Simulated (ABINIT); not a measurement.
**Geometry relaxation of TiRh (part 1 of 4)**

The run: geometry relaxation of TiRh (P4/mmm, 2 atoms in the cell). Method and program: Kohn-Sham DFT of a periodic cell, LDA, JTH PAW LDA v2.0, no spin polarisation (ABINIT 10.8.3).

The structure derives from an entry of the Crystallography Open Database.

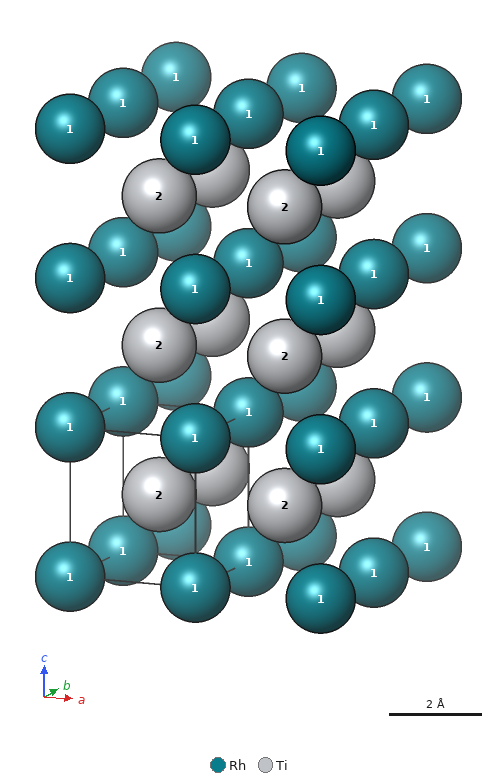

**Figure 1.** The input geometry (spheres-only view of the cell of the calculation, repeated 2 × 2 × 3, seen slightly off an axis; atoms are numbered from 1 in the order of the input).

### Summary

```json
{"quantity": "outcome", "value": "converged"}
{"quantity": "space group (tolerance 0.01 Å)", "value": "P4/mmm (123)"}
{"quantity": "electrons treated", "value": "29"}
{"quantity": "free energy", "value": "−4638.3328 eV"}
{"quantity": "Fermi energy", "value": "13.113 eV"}
{"quantity": "gap on the k-point mesh", "value": "none (metallic)"}
{"quantity": "pressure", "value": "−0.03 GPa"}
{"quantity": "final volume", "value": "28.20 Å³"}
{"quantity": "largest force (length of the vector) at the end", "value": "under 0.001 eV/Å"}
{"quantity": "final cell", "value": "a = 2.898 Å, b = 2.898 Å, c = 3.358 Å, α = 90.00°, β = 90.00°, γ = 90.00°"}
{"quantity": "hardware", "value": "1 thread of AMD EPYC (Zen 5), 64 GiB of memory available, shared host"}
{"quantity": "wall time", "value": "2 min"}
{"quantity": "peak memory", "value": "0.11 GiB"}
```

### Input file
```
# Pseudopotentials
pp_dirpath "./"
pseudos "Rh.LDA_PW-JTH.xml, Ti.LDA_PW-JTH.xml"

# Structure
acell 5.6465016604 5.6465016604 6.3305825175
rprim
     1.0000000000     0.0000000000     0.0000000000
     0.0000000000     1.0000000000     0.0000000000
     0.0000000000     0.0000000000     1.0000000000
ntypat 2
znucl 45 22
natom 2
typat 1 2
xcart
     0.0000000000     0.0000000000     0.0000000000
     1.4940000000     1.4940000000     1.6750000000 Angstrom
chkprim 0
chksymtnons 0
tolsym 1.0e-6

# Plane-wave basis
ecut 16.0
pawecutdg 32.0

# k points
kptopt 1
ngkpt 9 9 8
nshiftk 1
shiftk 0.0 0.0 0.0

# Exchange and correlation
ixc 7

# Bands and occupations
nband 19
occopt 3
tsmear 0.05 eV

# SCF cycle
nstep 100
tolvrs 1.0e-9

# Output
iomode 3
prtwf 0
prtden 0
prteig 0
prtebands 0

# Relaxation
ionmov 2
ntime 60
tolmxf 0.0005
optcell 2
dilatmx 1.08
ecutsm 0.5
```

Command:
```bash
abinit run.abi > log 2>&1
```

### The program's output
```
.Version 10.8.3 of ABINIT
 Symmetries : space group P4/m m m (#123); Bravais tP (primitive tetrag.)
================================================================================
 Values of the parameters that define the memory need of the present run
     intxc =       0    ionmov =       2      iscf =      17    lmnmax =      18
     lnmax =       6     mgfft =      27  mpssoang =       3    mqgrid =    3001
     natom =       2  nloc_mem =       2    nspden =       1   nspinor =       1
    nsppol =       1      nsym =      16    n1xccc =       1    ntypat =       2
    occopt =       3   xclevel =       1
       mpw =         793          nfft =       15552          nkpt =          75
 PAW method is used; the additional fine FFT grid is defined by:
   mgfftf=        36    nfftf =     36864
================================================================================
================================================================================

--------------------------------------------------------------------------------
------------- Echo of variables that govern the present computation ------------
--------------------------------------------------------------------------------
 -outvars: echo values of preprocessed input variables --------
            acell      5.6465016604E+00  5.6465016604E+00  6.3305825175E+00 Bohr
              amu      1.02905500E+02  4.78800000E+01
          chkprim           0
      chksymtnons           0
          dilatmx      1.08000000E+00
             ecut      1.60000000E+01 Hartree
           ecutsm      5.00000000E-01 Hartree
           ionmov           2
                       outvar_i_n : Printing only first  50 k-points.
              ixc           7
                       outvar_i_n : Printing only first  50 k-points.
         kptrlatt        9    0    0      0    9    0      0    0    8
          kptrlen      5.06446601E+01
            natom           2
            nband          19
            ngfft          24      24      27
          ngfftdg          32      32      36
             nkpt          75
            nstep         100
             nsym          16
            ntime          60
           ntypat           2
                       prtocc : prtvol=0, do not print more k-points.
           occopt           3
          optcell           2
        pawecutdg      3.20000000E+01 Hartree
           prtden           0
        prtebands           0
           prteig           0
            prtwf           0
          spgroup         123
           tolmxf      5.00000000E-04
           tolsym      1.00000000E-06
           tolvrs      1.00000000E-09
           tsmear      1.83746611E-03 Hartree
            typat      1  2
           useylm           1
                       outvars : Printing only first  50 k-points.
           xangst      0.0000000000E+00  0.0000000000E+00  0.0000000000E+00
                       1.4939999990E+00  1.4939999990E+00  1.6749999989E+00
            xcart      0.0000000000E+00  0.0000000000E+00  0.0000000000E+00
                       2.8232508302E+00  2.8232508302E+00  3.1652912587E+00
             xred      0.0000000000E+00  0.0000000000E+00  0.0000000000E+00
                       5.0000000000E-01  5.0000000000E-01  5.0000000000E-01
            znucl       45.00000   22.00000

================================================================================

 chkinp: Checking input parameters for consistency.

================================================================================
== DATASET  1 ==================================================================

--- !DatasetInfo
iteration_state: {dtset: 1, }
dimensions: {natom: 2, nkpt: 75, mband: 19, nsppol: 1, nspinor: 1, nspden: 1, mpw: 793, }
cutoff_energies: {ecut:  16.0, pawecutdg:  32.0, }
electrons: {nelect:   2.90000000E+01, charge:   0.00000000E+00, occopt:   3.00000000E+00, tsmear:   1.83746611E-03, }
meta: {optdriver: 0, ionmov: 2, optcell: 2, iscf: 17, paral_kgb: 0, }
...

 Exchange-correlation functional for the present dataset will be:
  LDA: Perdew-Wang 92 LSD fit to Ceperley-Alder data - ixc=7
  J.P.Perdew and Y.Wang, PRB 45, 13244 (1992)

 Real(R)+Recip(G) space primitive vectors, cartesian coordinates (Bohr,Bohr^-1):
 R(1)=  5.6465017  0.0000000  0.0000000  G(1)=  0.1771008  0.0000000  0.0000000
 R(2)=  0.0000000  5.6465017  0.0000000  G(2)=  0.0000000  0.1771008  0.0000000
 R(3)=  0.0000000  0.0000000  6.3305825  G(3)=  0.0000000  0.0000000  0.1579633
 Unit cell volume ucvol=  2.0183784E+02 bohr^3
 Angles (23,13,12)=  9.00000000E+01  9.00000000E+01  9.00000000E+01 degrees

 Coarse grid specifications (used for wave-functions):

 getcut: wavevector=  0.0000  0.0000  0.0000  ngfft=  24  24  27
         ecut(hartree)=     18.662   => boxcut(ratio)=   2.11194

 Fine grid specifications (used for densities):

 getcut: wavevector=  0.0000  0.0000  0.0000  ngfft=  32  32  36
         ecut(hartree)=     37.325   => boxcut(ratio)=   2.06066

--- Pseudopotential description ------------------------------------------------
- pspini: atom type   1  psp file is ./Rh.LDA_PW-JTH.xml
 Pseudopotential format is: paw10
 basis_size (lnmax)=  6 (lmn_size= 18), orbitals=   0   0   1   1   2   2
 Spheres core radius: rc_sph= 2.21251062
 Shapefunction is SIN type: shapef(r)=[sin(pi*r/rshp)/(pi*r/rshp)]**2
 Radius for shape functions =  2.00372819
 Compensation charge density is not taken into account in XC energy/potential

- pspini: atom type   2  psp file is ./Ti.LDA_PW-JTH.xml
 Pseudopotential format is: paw10
 basis_size (lnmax)=  6 (lmn_size= 18), orbitals=   0   0   1   1   2   2
 Spheres core radius: rc_sph= 2.30802695
 Shapefunction is BESSEL type: shapef(r,l)=aa(1,l)*jl(q(1,l)*r)+aa(2,l)*jl(q(2,l)*r)
 Radius for shape functions =  2.01037111
 Compensation charge density is not taken into account in XC energy/potential

   1.34563195E+03                                ecore*ucvol(ha*bohr**3)
--------------------------------------------------------------------------------

================================================================================

=== [ionmov= 2] Broyden-Fletcher-Goldfarb-Shanno method (forces)
================================================================================

--- Iteration: ( 1/60) Internal Cycle: (1/1)
--------------------------------------------------------------------------------

---SELF-CONSISTENT-FIELD CONVERGENCE--------------------------------------------

--- !BeginCycle
iteration_state: {dtset: 1, itime: 1, icycle: 1, }
solver: {iscf: 17, nstep: 100, nline: 4, wfoptalg: 10, }
tolerances: {tolvrs: 1.00E-09, }
...

     iter   Etot(hartree)      deltaE(h)  residm     nres2
 ETOT  1  -166.79773400977    -1.668E+02 1.262E+01 3.333E+01
 ETOT  2  -171.18927676797    -4.392E+00 3.044E-01 1.259E+02
 ETOT  3  -170.57520934235     6.141E-01 1.737E-01 3.208E+01
 ETOT  4  -170.58970776426    -1.450E-02 1.725E-01 3.038E+01
 ETOT  5  -170.56190016273     2.781E-02 4.045E-02 2.384E+01
 ETOT  6  -170.56751502978    -5.615E-03 5.115E-03 2.529E+01
 ETOT  7  -170.56007895926     7.436E-03 5.438E-02 1.652E+02
 ETOT  8  -167.38012248498     3.180E+00 8.193E-01 1.043E+02
 ETOT  9  -183.35005011333    -1.597E+01 3.770E+00 1.274E+03
 ETOT 10  -401.66217257051    -2.183E+02 5.882E+02 3.234E+03
 ETOT 11  -167.86042628589     2.338E+02 2.445E+01 4.727E+02
 ETOT 12  -170.17023510699    -2.310E+00 2.606E+00 3.679E+01
 ETOT 13  -170.48085996659    -3.106E-01 8.082E-01 1.325E+01
 ETOT 14  -170.49398459021    -1.312E-02 2.461E-01 8.975E+00
 ETOT 15  -170.47433366646     1.965E-02 8.410E-02 4.735E+00
 ETOT 16  -170.46366114767     1.067E-02 2.165E-01 2.561E+00
 ETOT 17  -170.45378356822     9.878E-03 5.468E-02 2.786E-01
 ETOT 18  -170.45385604331    -7.248E-05 5.940E-02 2.571E-01
 ETOT 19  -170.45318541895     6.706E-04 3.691E-03 5.660E-02
 ETOT 20  -170.45295910975     2.263E-04 3.078E-03 8.522E-03
 ETOT 21  -170.45293649525     2.261E-05 7.444E-04 3.399E-04
 ETOT 22  -170.45293715912    -6.639E-07 5.592E-04 1.090E-05
 ETOT 23  -170.45293720410    -4.498E-08 4.467E-04 1.315E-06
 ETOT 24  -170.45293720211     1.989E-09 2.723E-03 1.884E-07
 ETOT 25  -170.45293720213    -1.401E-11 3.218E-03 1.135E-08
 ETOT 26  -170.45293720216    -2.930E-11 7.504E-03 4.395E-10

 At SCF step   26       nres2   =  4.39E-10 < tolvrs=  1.00E-09 =>converged.

 Cartesian components of stress tensor (hartree/bohr^3)
  sigma(1 1)=  4.30102387E-04  sigma(3 2)=  0.00000000E+00
  sigma(2 2)=  4.30102387E-04  sigma(3 1)=  0.00000000E+00
  sigma(3 3)=  3.25683715E-04  sigma(2 1)=  0.00000000E+00

--- !ResultsGS
iteration_state: {dtset: 1, itime: 1, icycle: 1, }
comment   : Summary of ground state results
lattice_vectors:
- [  5.6465017,   0.0000000,   0.0000000, ]
- [  0.0000000,   5.6465017,   0.0000000, ]
- [  0.0000000,   0.0000000,   6.3305825, ]
lattice_lengths: [   5.64650,    5.64650,    6.33058, ]
lattice_angles: [ 90.000,  90.000,  90.000, ] # degrees, (23, 13, 12)
lattice_volume:   2.0183784E+02
convergence: {deltae: -2.930E-11, res2:  4.395E-10, residm:  7.504E-03, diffor: null, }
etotal    :  -1.70452937E+02
entropy   :   0.00000000E+00
fermie    :   4.49250682E-01
cartesian_stress_tensor: # hartree/bohr^3
- [  4.30102387E-04,   0.00000000E+00,   0.00000000E+00, ]
- [  0.00000000E+00,   4.30102387E-04,   0.00000000E+00, ]
- [  0.00000000E+00,   0.00000000E+00,   3.25683715E-04, ]
pressure_GPa:  -1.1630E+01
xred      :
- [  0.0000E+00,   0.0000E+00,   0.0000E+00, Rh]
- [  5.0000E-01,   5.0000E-01,   5.0000E-01, Ti]
cartesian_forces: # hartree/bohr
- [ -0.00000000E+00,  -0.00000000E+00,  -0.00000000E+00, ]
- [ -0.00000000E+00,  -0.00000000E+00,  -0.00000000E+00, ]
force_length_stats: {min:   0.00000000E+00, max:   0.00000000E+00, mean:   0.00000000E+00, }
...

 Integrated electronic density in atomic spheres:
 ------------------------------------------------
 Atom  Sphere_radius  Integrated_density
    1        2.21251         14.92393051
    2        2.30803         10.19008365

---OUTPUT-----------------------------------------------------------------------

 Cartesian coordinates (xcart) [bohr]
  0.00000000000000E+00  0.00000000000000E+00  0.00000000000000E+00
  2.82325083020000E+00  2.82325083020000E+00  3.16529125875000E+00
 Reduced coordinates (xred)
  0.00000000000000E+00  0.00000000000000E+00  0.00000000000000E+00
  5.00000000000000E-01  5.00000000000000E-01  5.00000000000000E-01
 Cartesian forces (fcart) [Ha/bohr]; max,rms= 0.00000E+00 0.00000E+00 (free atoms)
 -0.00000000000000E+00 -0.00000000000000E+00 -0.00000000000000E+00
 -0.00000000000000E+00 -0.00000000000000E+00 -0.00000000000000E+00
 Gradient of E wrt nuclear positions in reduced coordinates (gred)
  0.00000000000000E+00  0.00000000000000E+00  0.00000000000000E+00
  0.00000000000000E+00  0.00000000000000E+00  0.00000000000000E+00
 Scale of Primitive Cell (acell) [bohr]
  5.64650166040000E+00  5.64650166040000E+00  6.33058251750000E+00
 Real space primitive translations (rprimd) [bohr]
  5.64650166040000E+00  0.00000000000000E+00  0.00000000000000E+00
  0.00000000000000E+00  5.64650166040000E+00  0.00000000000000E+00
  0.00000000000000E+00  0.00000000000000E+00  6.33058251750000E+00
 Unitary Cell Volume (ucvol) [Bohr^3]=  2.01837842130082E+02
 Angles (23,13,12)= [degrees]
  9.00000000000000E+01  9.00000000000000E+01  9.00000000000000E+01
 Lengths [Bohr]
  5.64650166040000E+00  5.64650166040000E+00  6.33058251750000E+00
 Stress tensor in cartesian coordinates (strten) [Ha/bohr^3]
  4.30102386873972E-04  0.00000000000000E+00  0.00000000000000E+00
  0.00000000000000E+00  4.30102386873965E-04  0.00000000000000E+00
  0.00000000000000E+00  0.00000000000000E+00  3.25683714600948E-04
 Total energy (etotal) [Ha]= -1.70452937202157E+02

--- Iteration: ( 2/60) Internal Cycle: (1/1)
--------------------------------------------------------------------------------

---SELF-CONSISTENT-FIELD CONVERGENCE--------------------------------------------

--- !BeginCycle
iteration_state: {dtset: 1, itime: 2, icycle: 1, }
solver: {iscf: 17, nstep: 100, nline: 4, wfoptalg: 10, }
tolerances: {tolvrs: 1.00E-09, }
...

     iter   Etot(hartree)      deltaE(h)  residm     nres2
 ETOT  1  -170.48774533638    -1.705E+02 4.628E+00 1.161E+01
 ETOT  2  -170.61421416041    -1.265E-01 5.524E+00 9.502E+01
 ETOT  3  -170.45284464702     1.614E-01 9.048E-01 3.931E+00
 ETOT  4  -170.45748517026    -4.641E-03 1.186E-01 1.011E+00
 ETOT  5  -170.45507497808     2.410E-03 2.748E-02 3.916E-02
 ETOT  6  -170.45508165340    -6.675E-06 8.698E-04 3.476E-02
 ETOT  7  -170.45500530823     7.635E-05 2.868E-03 9.099E-04
 ETOT  8  -170.45500916243    -3.854E-06 1.089E-03 1.466E-04
 ETOT  9  -170.45500909832     6.411E-08 6.774E-04 1.055E-05
 ETOT 10  -170.45500909217     6.144E-09 5.080E-04 3.612E-07
 ETOT 11  -170.45500909213     4.337E-11 1.406E-04 1.880E-07
 ETOT 12  -170.45500909158     5.462E-10 2.261E-04 4.960E-09
 ETOT 13  -170.45500909157     1.032E-11 7.111E-05 2.469E-10

 At SCF step   13       nres2   =  2.47E-10 < tolvrs=  1.00E-09 =>converged.

 Cartesian components of stress tensor (hartree/bohr^3)
  sigma(1 1)=  2.01883307E-04  sigma(3 2)=  0.00000000E+00
  sigma(2 2)=  2.01883307E-04  sigma(3 1)=  0.00000000E+00
  sigma(3 3)=  1.00148614E-04  sigma(2 1)=  0.00000000E+00
```
